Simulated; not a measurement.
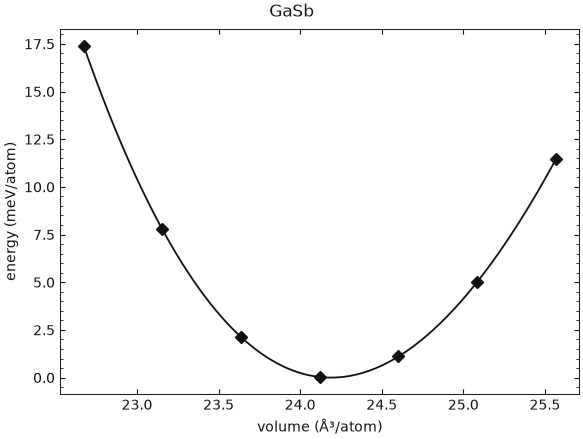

The figure shows the energy against volume for GaSb, space group I-4m2 (No. 119).

The given structure:
```xyz
2
Lattice="-2.7534 2.7534 1.5907 2.7534 -2.7534 1.5907 2.7534 2.7534 -1.5907" Properties=species:S:1:pos:R:3 pbc="T T T"
Sb    0.0000    0.0000    0.0000
Ga    0.0000    2.7534    0.7954
```

Method: plane-wave DFT, no spin polarisation; energies at scaled volumes of the given cell, shape and fractions fixed, counted from the fit's minimum, third-order Birch-Murnaghan fit. Level: PBE.

k mesh 10×10×10; occupations Fermi–Dirac; smearing width 0.05 eV; potentials built-in PAW; wave cutoff 420 eV; density cutoff 1680 eV.

From this curve and the settings, what does the calculation give for the pressure at the same points?

The pressure falls from 3.91 GPa at volume 22.67 Å³/atom to −2.52 GPa at 25.57 Å³/atom, and changes sign near 24.19 Å³/atom.

| volume (Å³/atom) | pressure (GPa) |
| --- | --- |
| 22.67 | 3.91 |
| 23.15 | 2.51 |
| 23.64 | 1.26 |
| 24.12 | 0.15 |
| 24.60 | −0.85 |
| 25.08 | −1.73 |
| 25.57 | −2.52 |

Keep in mind: the atomic fractions, and in a volume scan the shape, are frozen while scaling, which makes layered, chain and framework solids too stiff.

The PBE equation of state behind this (2 atoms in its input) needed 38 s on 2 threads of Arm Neoverse V1. The host was shared with other jobs. The program was a development build.
